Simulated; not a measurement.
System: W, space group Pm-3n (No. 223).

The given structure:
```xyz
16
Lattice="0.0000 -5.0530 0.0000 0.0000 0.0000 -5.0530 10.1061 0.0000 0.0000" Properties=species:S:1:pos:R:3 pbc="T T T"
W     4.4214   -5.0530    0.0000
W     9.4744   -5.0530    0.0000
W     1.8949   -2.5265   -2.5265
W     6.9479   -2.5265   -2.5265
W     9.4744   -2.5265   -3.7898
W     4.4214   -2.5265   -3.7898
W     9.4744   -2.5265   -1.2633
W     4.4214   -2.5265   -1.2633
W     0.6316    0.0000   -2.5265
W     5.6847    0.0000   -2.5265
W     3.1581    0.0000   -2.5265
W     8.2112    0.0000   -2.5265
W     1.8949   -1.2633   -5.0530
W     6.9479   -1.2633   -5.0530
W     1.8949   -3.7898   -5.0530
W     6.9479   -3.7898   -5.0530
```

How it was computed, with an electronic-structure code: rigid opening of a crystal across a plane by lengthening cell vector c along the normal, one cut a cell, unrelaxed, by plane-wave density functional theory with PAW datasets, free energies less that of the undisturbed cell; scalar-relativistic. Level: r2SCAN, no spin polarisation.

wave cutoff 500 eV; k mesh 8×8×4; occupations Gaussian; smearing width 0.15 eV; k shift (0, 0, 0) (mesh steps); start relaxed; height of the cut 0 (fraction of cell vector c).

Describe the result: the separation energy against opening. The opening takes the values 0.0, 0.5, 1.0, 3.0 Å.

The separation energy rises from 0.0 mJ/m² at opening 0.0 Å to 7496.4 mJ/m² at 3.0 Å.

```csv
opening (Å),separation energy (mJ/m²)
0.0,0.0
0.5,1635.4
1.0,3947.5
3.0,7496.4
```

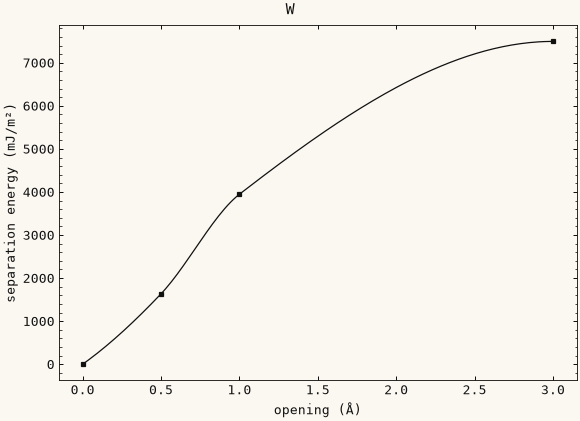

Cost: 4 of the runs behind this (r2SCAN single point; inputs of 16 atoms) took 66 s to 5.7 min of wall time each, on 2 threads of virtual AMD Turin (Zen 5). Launch command: `dft run input.yaml --threads 2 --pin off --max-ram 5120MiB --backend cpu --events-out ev --progress --plain --runs-dir out`. The hosts were shared, and the program was a development build.
